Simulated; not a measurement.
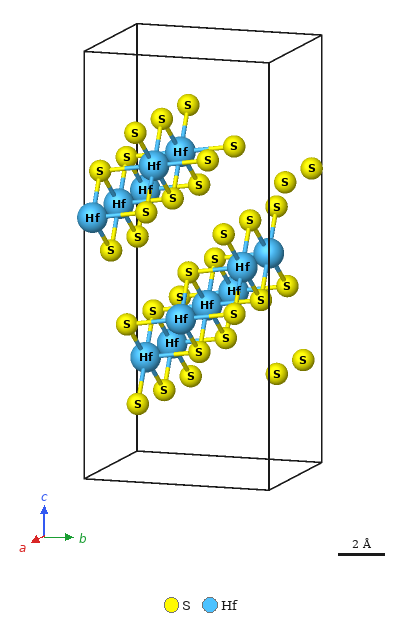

The structure as given in the input (ball-and-stick view of the 2 × 1 repeat of the cell, with the vacuum cut short, seen slightly off an axis). An atom can appear more than once, as a periodic image. Near neighbours in the periodic cell (some may lie outside the picture): S has 2 Hf at 2.53 Å; S has 1 Hf at 2.53 Å; Hf has 6 S at 2.53 Å; S has 3 Hf at 2.53 Å.

Single-point calculation, with input and output: Hf5S12

The run: single-point calculation of Hf5S12 (slab, 17 atoms in the cell). Method and program: DFT PBEsol, scalar-relativistic, plane waves, PAW, no spin polarisation.

The structure derives from a Materials Project entry. The run did not end well. It belongs to a series of runs on one base structure; here: max iter: 2.

**Input file**
```yaml
crystal:
  lattice:
    - [3.5922573106, 0.0, 0.0]
    - [0.0, 8.6064923443, 0.0]
    - [0.0, 0.0, 27.1267017704]
  atoms:
    - { symbol: S, position: [0.0, 0.2905928992, 0.27648035] }
    - { symbol: S, position: [0.5, 0.9707277691, 0.3273387949] }
    - { symbol: Hf, position: [0.5, 0.2613206682, 0.341527658] }
    - { symbol: S, position: [0.5, 0.5519135674, 0.355716521] }
    - { symbol: S, position: [0.0, 0.2320484373, 0.4065749659] }
    - { symbol: Hf, position: [0.0, 0.5226413365, 0.420763829] }
    - { symbol: S, position: [0.0, 0.8132342357, 0.434952692] }
    - { symbol: S, position: [0.5, 0.4933691055, 0.485811137] }
    - { symbol: Hf, position: [0.5, 0.7839620047, 0.5] }
    - { symbol: S, position: [0.5, 0.0745549039, 0.514188863] }
    - { symbol: S, position: [0.0, 0.7546897738, 0.565047308] }
    - { symbol: Hf, position: [0.0, 0.0452826729, 0.579236171] }
    - { symbol: S, position: [0.0, 0.3358755721, 0.5934250341] }
    - { symbol: S, position: [0.5, 0.016010442, 0.644283479] }
    - { symbol: Hf, position: [0.5, 0.3066033412, 0.658472342] }
    - { symbol: S, position: [0.5, 0.5971962404, 0.6726612051] }
    - { symbol: S, position: [0.0, 0.2773311102, 0.72351965] }
basis:
  ecutwfc: 420
kpoints:
  mp_grid: { grid: [7, 3, 1] }
hamiltonian:
  xc: pbesol
scf:
  occupations: { method: gaussian, width: 0.05 }
  max_iter: 2
output:
  forces: true
  stress: true
  eigenvalues: true
efield:
  axis: 3
  dipole_correction: true
  ramp_width: 0.04
```

Run as:
```bash
dft run input.yaml --threads 2 --pin off --max-ram 5120MiB --backend cpu --events-out ev --progress --plain --runs-dir out
```

**What the program printed**
```
Engine: dft, x86_64-unknown-linux-gnu
Pseudopotentials: kind: paw
Pseudopotential: S, paw, valence charge 6, recommended cutoff 420 eV (normal), S.paw
Pseudopotential: Hf, paw, valence charge 26, recommended cutoff 420 eV (normal), Hf.paw
Functional definition: PBEsol
  exchange = pbesol_x
  correlation = pbesol_c
Crystal: 17 atoms, lattice volume = 838.669 Å³
Basis set: ecut = 420 eV, 16275 PW (Γ), exchange–correlation on 50×120×384 points (8 copies of the dense FFT grid, shifted against one another)
Bands: 122, of which v1, the nominal top of the filled ones, is band 101 counted from 1 (100 counted from 0)
Symmetry: 2 space group operations
k-points: 8 of 21 (time reversal used)
Non-local potential: S, projectors of the file, l = 0: 2, l = 1: 2, l = 2: 2
Non-local potential: Hf, projectors of the file, l = 0: 3, l = 1: 2, l = 2: 2, l = 3: 3
PAW form: soft (Blöchl's): semilocal exchange-correlation on the pseudo side does not see the compensation charge
PAW frozen core: S, regenerated for the run's functional, and the local potential with it (the file was generated under x = pbe(κ = 0.804, μ = 0.2195149727645171), c = pbe(β = 0.06672455060314922))
PAW frozen core: Hf, regenerated for the run's functional, and the local potential with it (the file was generated under x = pbe(κ = 0.804, μ = 0.2195149727645171), c = pbe(β = 0.06672455060314922))
PAW one-centre angular grid: S, 110 points (default); XC on 64 Gauss nodes
PAW one-centre angular grid: Hf, 590 points (default); XC on 64 Gauss nodes
Initial density: superposition of atomic densities (neutral atoms: chi_scale 0, normalization atom), corrected by the library's trained network
Initial wavefunctions: pseudopotential atomic-orbital guess
Functional: x = pbesol(κ = 0.804, μ = 0.12345679012345678), c = pbesol(β = 0.046)
SCF iter   1: F=—  HF=-88627.305330 eV  |F-HF|=—  |Δ(HF+E_count)|=         —  Δρ=5.67e-3  dr2=1.24e0  ethr=1.77e-3  p=-0.000 e·Å  D=-1.52e-11 V/Å  ΔV_dip=0.00 eV  dr2_dipole=7.64e-13  V_vac-E_F(+/−)=6.86/6.86 eV  ⟨swp⟩=11.9  Hψ=10918  notcnv=0
efield: sawtooth ramp at fractional position 0.9800 (placed from the atoms, in the widest stretch of the axis that holds none; the zero of the levels goes with the place), width 0.0400; the density the first Hamiltonian is built on has a dipole p = -0.000 e·Å; the dipole correction subtracts the counter field D = -1.52e-11 V/Å, which shifts the + side's vacuum level by +0.00 eV against the − side's; the planar-averaged density in the ramp window peaks in size at 2.8e-6 e/Å³
preconditioner: auto → LDOS  [insulator: Δε(μ)=0.105 eV  Ē_g=10.962 eV  σ=0.050 eV  W_gap=0.86  n_scr=136 (ndim 8)  ℏωp=16.3 eV  f_vac=0.523  D(μ)=3.44/eV (n_scr^D=12)  ε∞_Penn≈3.2  β→1.0]
SCF iter   2: F=—  HF=-88627.350977 eV  |F-HF|=—  |Δ(HF+E_count)|=   4.56e-2  Δρ=5.82e-3  dr2=1.40e0  ethr=6.15e-4  p=-0.000 e·Å  D=-1.19e-5 V/Å  ΔV_dip=0.00 eV  dr2_dipole=3.56e-7  V_vac-E_F(+/−)=6.69/6.68 eV  ⟨swp⟩=12.2  Hψ=7936  notcnv=0
Error: did not converge after 2 iterations: dr2 = 1.40e0 (threshold 1.00e-7), under the density mixer `msr1`, which `scf.mixing.algorithm: auto` chose by the deck's other keys (type `scf.mixing.algorithm: msr1` to keep it); raise `scf.max_iter`, which need not help a stalled SCF, or adjust the mixing (`scf.mixing`) or, under a smearing, its width (`scf.occupations.width`, in either direction: another width is another result); this SCF holds its density and magnetisation to the symmetry operations that it keeps, and cannot end on a state that breaks one of them: if the state sought breaks one, re-run with `crystal.symmetry.detect: false`, without `crystal.symmetry.time_reversal: true`, on a non-collinear deck whose state breaks time reversal, with `crystal.symmetry.time_reversal: false` beside it (there exact exchange or a DFT+U term alone can polarise the run; a magnetic state wants starting moments), where the deck allows it (that run may end on another state, and need not converge either); this run sums exchange and correlation on more points than the dense box has (`basis.xc_grid`), where a deck that converges on the dense box may not converge: try another level (where the key is left out runs that use forces, runs that use the stress, dielectric runs by a finite field, finite-displacement phonons, runs of phonons.displacement_patterns under a GGA or a meta-GGA, phonons by method: dfpt, dielectric runs by the response, runs on support functions, runs on PAW files under a meta-GGA or a hybrid on one, runs at kind: all_electron or under a hybrid on a GGA, runs under a text's formulas of a gradient, and runs on PAW files that evaluate rPW86 or Becke's exchange or LYP's correlation can take a finer level, which can go by the root key accuracy; a number is taken as typed), or, where it is served, `1`, the dense box, on which forces and the stress change with where the atoms sit on the grid; a lower level also moves a field's Born charges, by the response (dielectric, § Limitations, in the input reference) or by a finite field; under a meta-GGA, try another mixer (`scf.mixing.algorithm: anderson` or `broyden`); mind that the stability of the state on which such a run converges can go unchecked at the default of `scf.lower_state_search`; see `basis.xc_grid`, Limitations — the other mixer that `auto` picks from is left to try (`scf.mixing.algorithm: broyden`); it can need more iterations, either can converge an SCF that the other leaves open, and the two can end on different states; the input reference at `scf.mixing.algorithm` says more, and from which start to try it
```

**Outcome**

| quantity | value |
| --- | --- |
| outcome | not converged |
| hardware | 2 threads of AMD EPYC (Zen 5), 32 GiB of memory available, shared host |
| wall time | 15 s (CPU time 28 s) |
| peak memory | 1.6 GiB |

The run did not converge: “did not converge after 2 iterations: dr2 = 1.40e0 (threshold 1.00e-7), under the density mixer `msr1`, which `scf.mixing.algorithm: auto` chose by the deck's other keys (type `scf.mixing.algorithm: msr1` to keep it) …” Its last values are not results.
